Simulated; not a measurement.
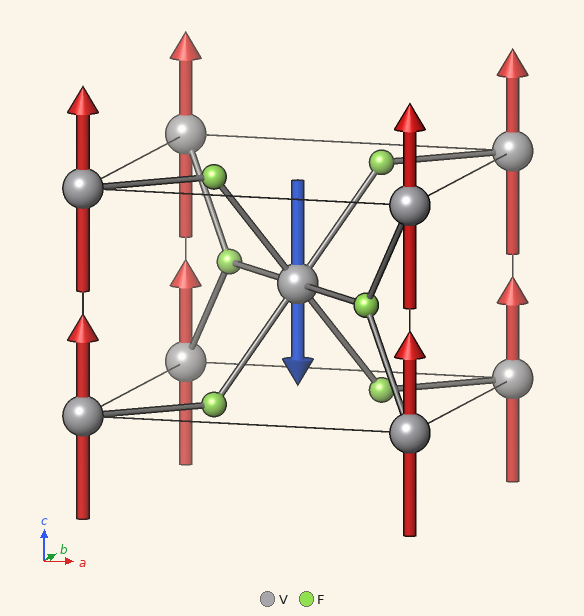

Structure drawing (ball-and-stick), viewed slightly off an axis. The edges of the simulation cell are marked. Arrows are the site magnetic moments above 0.25 μB (those induced on non-metal atoms are left out); longer means larger, in their computed directions (spin part only); red points roughly along the largest moment (counted as +), blue roughly against it and purple across it.

This is the state reached for VF2. Computational set-up: unnamed code, DFT, PAW plane waves, PBE, spin-orbit, cutoff 420 eV, 4×4×6 k-points, Fermi-Dirac smearing of 0.1 eV, spinor wavefunctions.

> Characterise the magnetic order.

Antiferromagnetic (within this cell). Site moments: 1 V +2.4 μB and 1 V −2.4 μB. The net spin moment of the whole cell is 0.0 μB.

Shown is a structure as deposited in the Crystallography Open Database, as it stood before any relaxation. An electronic-structure calculation with the program was run on it.

The run behind this (6 atoms in its input) took 48 s on 2 threads (processor not recorded). The program was a development build.
